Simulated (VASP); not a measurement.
## A series of single points on CuCl2

System: CuCl2 (P4/mmm, 3 atoms in the cell).
Method: Kohn-Sham DFT of a periodic cell, PBEsol, VASP PAW PBE potentials, recommended, no spin polarisation (VASP 6.6.1).

The 7 runs differ only in the geometry, by an even scaling of the cell at fixed fractional positions. The structure derives from a Materials Project entry.

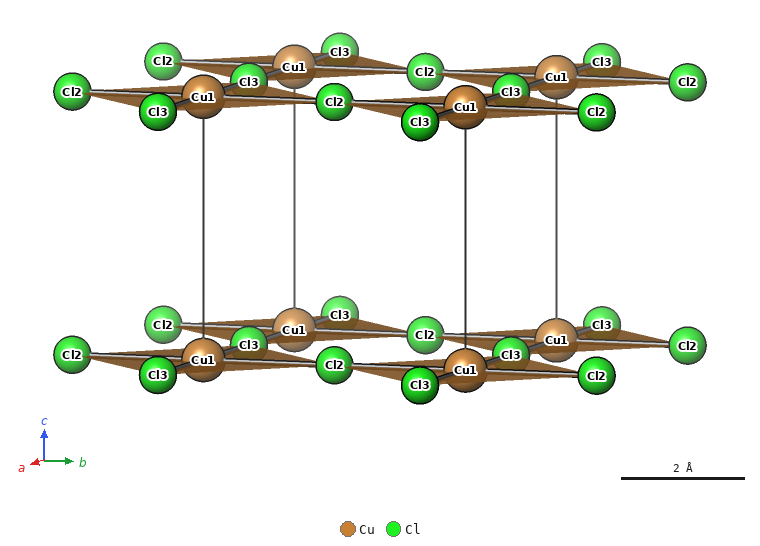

Figure 1. The structure of run 4 (polyhedral view of the cell of the calculation, seen slightly off an axis; polyhedra are completed across the faces of the cell; atoms are numbered from 1 in the order of the input). An atom can appear more than once, as a periodic image.

**INCAR of run 4**
```
ALGO     = Normal         # electronic algorithm
EDIFF    = 1E-7           # SCF threshold, eV
ENCUT    = 520            # plane-wave cutoff, eV
GGA      = PS             # functional
ISIF     = 2              # what is computed and relaxed
ISMEAR   = -1             # smearing method
LASPH    = True           # aspherical terms in the spheres
LCHARG   = False          # write CHGCAR
LREAL    = False          # projectors in reciprocal space
LWAVE    = False          # write WAVECAR
NBANDS   = 20             # bands
NELM     = 60             # most SCF steps
PREC     = Accurate       # precision mode
SIGMA    = 0.05           # smearing width, eV
```

**KPOINTS of run 4**
```
k-points
0
Gamma
  6 6 6
```

**POSCAR of run 4**
```
CuCl2
1.0
    4.5206480000      0.0000000000      0.0000000000
    0.0000000000      4.5206480000      0.0000000000
    0.0000000000      0.0000000000      4.3177120000
Cu Cl
1 2
Direct
    0.0000000000      0.0000000000      0.0000000000
    0.0000000000      0.5000000000      0.0000000000
    0.5000000000      0.0000000000      0.0000000000
```

Command:
```bash
cat potpaw_PBE.64/Cu/POTCAR potpaw_PBE.64/Cl/POTCAR > POTCAR
mpirun -np 1 vasp_std > vasp.out
```

Lattice vectors (Å) and fractional positions of run 4:
```
   4.520648    0.000000    0.000000
   0.000000    4.520648    0.000000
   0.000000    0.000000    4.317712
Cu  0.000000  0.000000  0.000000
Cl  0.000000  0.500000  0.000000
Cl  0.500000  0.000000  0.000000
```

Run 5 differs from it as follows:
```diff
-    4.5206480000      0.0000000000      0.0000000000
-    0.0000000000      4.5206480000      0.0000000000
-    0.0000000000      0.0000000000      4.3177120000
+    4.5505869387      0.0000000000      0.0000000000
+    0.0000000000      4.5505869387      0.0000000000
+    0.0000000000      0.0000000000      4.3463069525
```

**Results, with one run withheld**

```tsv
run	volume per atom (Å³)	free energy per atom, from the lowest run given (meV)	pressure (GPa)
1	27.648	1.20	0.71
2	28.236	0.00	−0.14
3	28.824	1.78	−0.92
4	29.413	6.19	−1.58
5	30.001	?	?
6	30.589	21.73	−2.57
7	31.177	32.34	−3.19
```

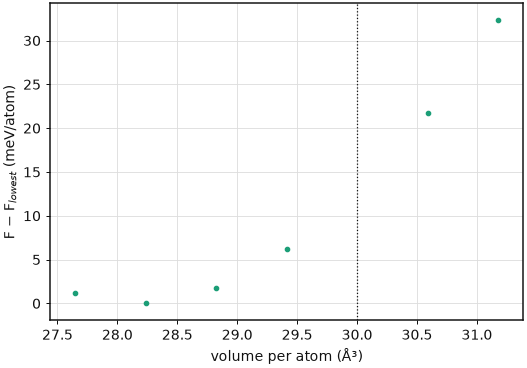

Figure 2. Free energy per atom of the runs given; the dotted line marks run 5.

Fit the runs given and predict run 5.

A cubic polynomial in V^(−2/3) (the Birch–Murnaghan form), fitted to the 6 runs given, misses them by under 0.01 meV per atom. With x = V^(−2/3) − 0.10529 Å⁻², it reads F = 4.8938 − 3580 x + 6.4462e+05 x² + 2.7282e+06 x³ (meV per atom). At run 5 it gives 12.93 meV per atom, and the run itself gives 12.92. The slope of the fit gives a pressure −dF/dV of −2.13 GPa there, and the run prints −2.16 GPa. The fit has its minimum at 28.167 Å³ per atom, where V d²F/dV² gives 39.3 GPa. Cell shape and fractional positions are held, so this is the stiffness under even scaling; the relaxed bulk modulus wasn't computed and can be far lower in a crystal of layers, chains or molecules like this one.

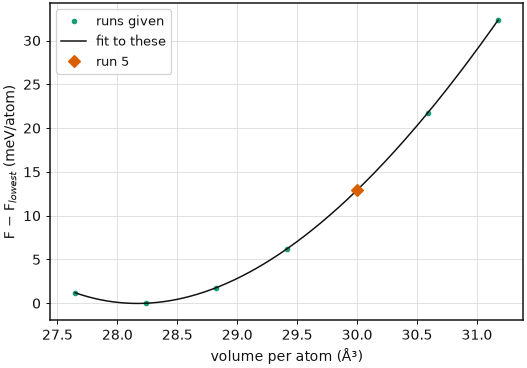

Figure 3. The fit and the withheld run.

**OSZICAR and lines of OUTCAR (run 5)**
```
N       E                     dE             d eps       ncg     rms          rms(c)
DAV:   1     0.207582651433E+03    0.20758E+03   -0.10693E+04  1600   0.122E+03
DAV:   2     0.171427439285E+02   -0.19044E+03   -0.17784E+03  1704   0.279E+02
DAV:   3    -0.101850391344E+02   -0.27328E+02   -0.26757E+02  2116   0.111E+02
DAV:   4    -0.114051078743E+02   -0.12201E+01   -0.12162E+01  1976   0.256E+01
DAV:   5    -0.114575297845E+02   -0.52422E-01   -0.52400E-01  2412   0.512E+00    0.114E+01
DAV:   6    -0.111137153039E+02    0.34381E+00   -0.27492E+01  1972   0.111E+02    0.103E+01
DAV:   7    -0.903563756544E+01    0.20781E+01   -0.69699E+00  2036   0.778E+01    0.272E+00
DAV:   8    -0.904596467687E+01   -0.10327E-01   -0.76177E-01  1912   0.526E+00    0.116E+00
DAV:   9    -0.904640695747E+01   -0.44228E-03   -0.43834E-02  2088   0.212E+00    0.475E-01
DAV:  10    -0.904706791386E+01   -0.66096E-03   -0.58058E-03  2168   0.187E+00    0.247E-01
DAV:  11    -0.904714735022E+01   -0.79436E-04   -0.30963E-03  2300   0.155E+00    0.143E-01
DAV:  12    -0.904745412027E+01   -0.30677E-03   -0.34602E-03  2044   0.169E+00    0.222E-01
DAV:  13    -0.904710727103E+01    0.34685E-03   -0.18804E-03  1892   0.118E+00    0.532E-02
DAV:  14    -0.904708476515E+01    0.22506E-04   -0.25844E-04  2264   0.342E-01    0.321E-02
DAV:  15    -0.904707860176E+01    0.61634E-05   -0.26210E-05  2132   0.867E-02    0.164E-02
DAV:  16    -0.904707630452E+01    0.22972E-05   -0.56681E-06  2116   0.520E-02    0.856E-03
DAV:  17    -0.904707565916E+01    0.64536E-06   -0.17550E-06  2448   0.306E-02    0.334E-03
DAV:  18    -0.904707562766E+01    0.31502E-07   -0.15529E-07  1580   0.453E-03
   1 F= -.90470756E+01 E0= -.90324625E+01  d E =-.292262E-01
[... from OUTCAR:]
  free energy    TOTEN  =        -9.04707563 eV
  energy without entropy =       -9.01784946  energy(sigma->0) =       -9.03246254
 E-fermi :  -1.0614     XC(G=0):  -7.4049     alpha+bet : -5.9445
  free  energy   TOTEN  =        -9.0470756277 eV
  energy  without entropy=       -9.0178494617  energy(sigma->0) =       -9.03246254
```

Notes: The run has no spin polarisation, so a magnetic state may lie lower.

Wall-clock times with 3 atoms in the input: PBEsol single point, 28 s; PBEsol equation of state (6 runs), 29 to 37 s each. They ran on one MPI rank of Intel Xeon 6975P-C (Granite Rapids). This isn't a like-for-like benchmark. The hosts were shared with other jobs.
